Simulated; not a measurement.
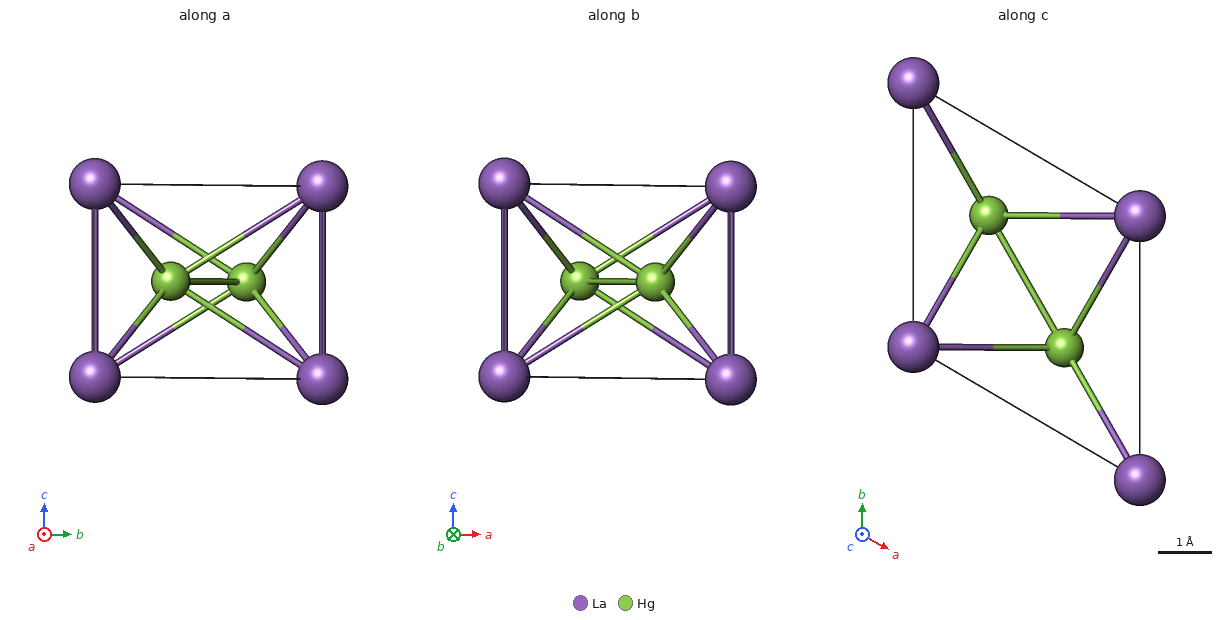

This ball-and-stick model is shown along the a axis, along the b axis and along the c axis. The frame is the unit cell; atoms at its boundary are shown with their periodic copies.

Lattice: a = 4.96 Å, b = 4.98 Å, c = 3.64 Å, α = 90.21°, β = 90.57°, γ = 120.43°.

Bonding distances used: Hg–Hg up to 3.19 Å, Hg–La up to 3.76 Å, La–La up to 3.85 Å (cut-off distances).

The composition is LaHg$_{2}$.

Does the bonding give isolated units, chains, sheets or a framework?

Answer. The bonds build a three-dimensional framework.

Name the symmetric structure of which this is a distorted version.

Answer. Strictly the space group is P-1 (No. 2, within 0.01 Å). It is a distorted form of a primitive hexagonal structure, space group P6/mmm (No. 191) within 0.25 Å: AlB₂ type.

The initial geometry was a structure as deposited in the Crystallography Open Database. The cell was then strained or its atoms displaced on purpose. The program was used for an electronic-structure calculation on it.

The run behind this (3 atoms in its input) needed 85 s of wall time on one thread of Intel Xeon Platinum 8488C (Sapphire Rapids), with a peak memory of 1.6 GiB. The host was shared with other jobs. The program was a development build.
